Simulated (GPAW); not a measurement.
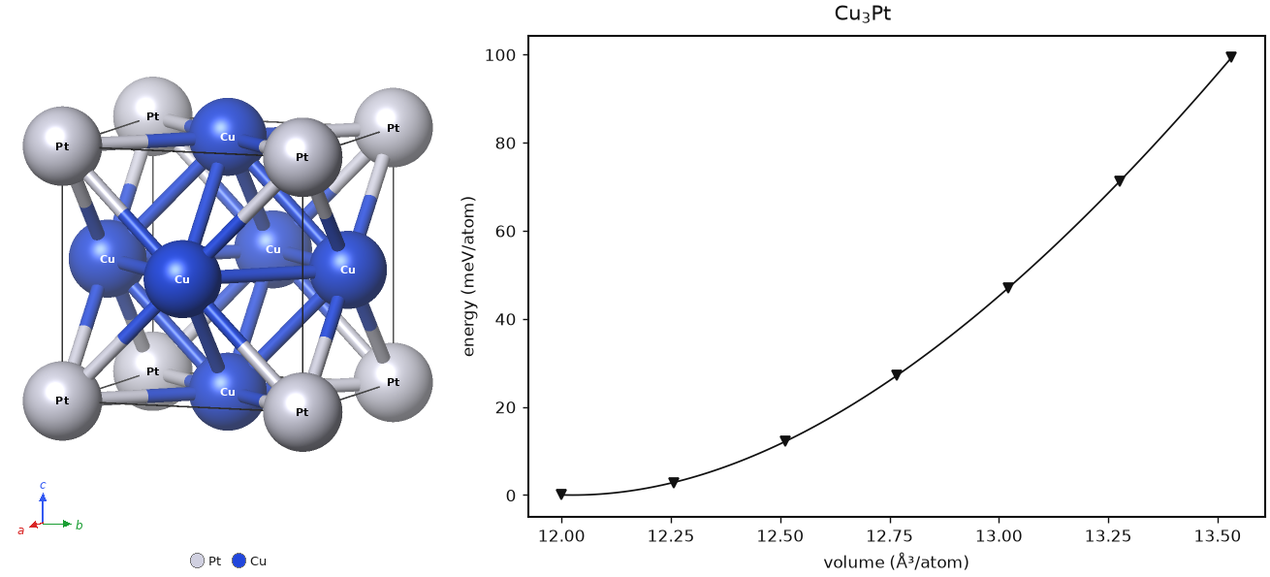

Plotted: energy against volume for Cu₃Pt, space group Pm-3m (No. 221). The conventional cell is drawn beside the plot.

The given structure:
```cif
data_structure
_symmetry_space_group_name_H-M 'P 1'
_symmetry_Int_Tables_number 1
_cell_length_a 3.7100
_cell_length_b 3.7100
_cell_length_c 3.7100
_cell_angle_alpha 90.000
_cell_angle_beta 90.000
_cell_angle_gamma 90.000
_cell_volume 51.06
loop_
_atom_site_label
_atom_site_type_symbol
_atom_site_fract_x
_atom_site_fract_y
_atom_site_fract_z
_atom_site_occupancy
Pt1 Pt 0.00000 0.00000 0.00000 1
Cu1 Cu 0.50000 0.50000 0.00000 1
Cu2 Cu 0.50000 0.00000 0.50000 1
Cu3 Cu 0.00000 0.50000 0.50000 1
```

Method: PAW DFT in plane waves, on a grid or in atomic orbitals, no spin polarisation; energies at scaled volumes of the given cell, shape and fractions fixed, counted from the fit's minimum, third-order Birch-Murnaghan fit (GPAW 26.7.0). Level: LDA.

```csv
setting,value
k mesh,7×7×7
occupations,Fermi–Dirac
smearing width,0.05 eV
potentials,GPAW PAW data sets (gpaw data 1.2.1)
wave cutoff,600 eV
program settings,basis pw
```

This calculation gives: equilibrium volume 12.03 Å³/atom and bulk modulus 215 GPa.

Now Pt is replaced by Al on all its sites, which gives AlCu₃ in the same structure. Predict the effect.

The equilibrium volume falls from 12.03 to 11.64 Å³/atom (−3.2 %) and the bulk modulus falls from 215 to 166 GPa (−23 %).

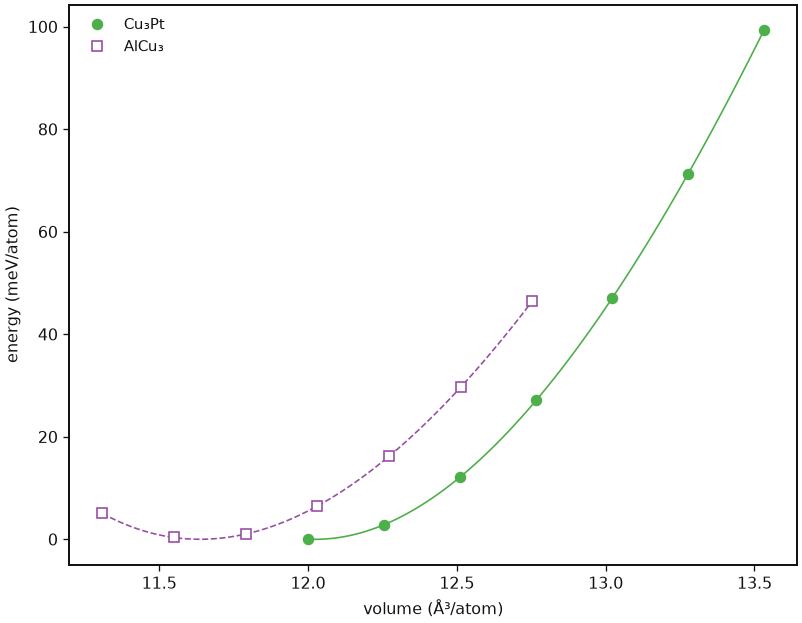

The two results together.

For Cu₃Pt, limits of the calculation: the fit and the printed pressures may not fully agree, or the minimum may lie near the end of the range; spin-orbit coupling left out, heavy elements.

V0 and the bulk modulus come from third-order Birch–Murnaghan fits.

Timing: of two timed runs behind this (LDA equation of state; inputs of 4 atoms), the shorter took 2.5 min of wall time and the longer 3.3 min, on one thread of Arm Neoverse V2. The hosts were shared, so the times are rough.
